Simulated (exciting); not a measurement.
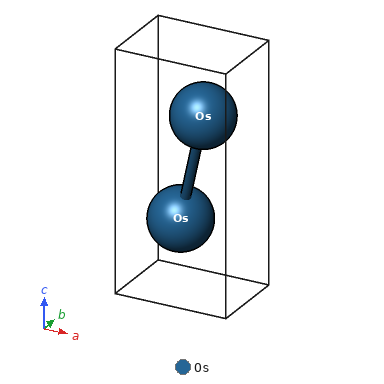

System: Os, space group P6_3/mmc (No. 194). The picture shows the conventional cell.

Structure:
```xyz
2
Lattice="2.7341 0.0000 0.0000 -1.3671 2.3678 0.0000 0.0000 0.0000 4.3197" Properties=species:S:1:pos:R:3 pbc="T T T"
Os    1.3671    0.7893    3.2398
Os    0.0000    1.5785    1.0799
```

How it was computed, with exciting sodium: all-electron LAPW DFT, no spin polarisation; energies at scaled volumes of the given cell, shape and fractions fixed, counted from the fit's minimum, third-order Birch-Murnaghan fit. Level: PBEsol.

- k mesh: 11×11×6
- occupations: Fermi–Dirac
- smearing width: 0.05 eV
- potentials: all electron LAPW+lo, shipped species files
- program settings: rgkmax 9

Describe the result: the energy against volume. The volume takes the values 13.14, 13.42, 13.70, 13.98, 14.26, 14.54, 14.82 Å³/atom.

A third-order Birch–Murnaghan fit gives V0 = 13.93 Å³/atom, B0 = 429 GPa and B′ = 4.5. The energy is 66.53 meV/atom at volume 13.14 Å³/atom and 67.88 meV/atom at 14.82 Å³/atom; the lowest computed point is at volume 13.98 Å³/atom (0.16 meV/atom), and no other minimum shows.

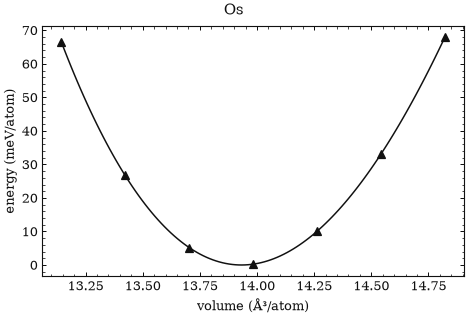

Caveats: the atomic fractions, and in a volume scan the shape, are frozen while scaling, which makes layered, chain and framework solids too stiff.

Run times: 7 of the runs behind this (PBEsol equation of state; inputs of 2 atoms) needed 87 s to 1.7 min of wall time each (median 99 s), on one thread of Arm Neoverse V2. Launch command: `OMP_NUM_THREADS=1 exciting_smp`. The hosts were shared with other jobs, which can slow a run.
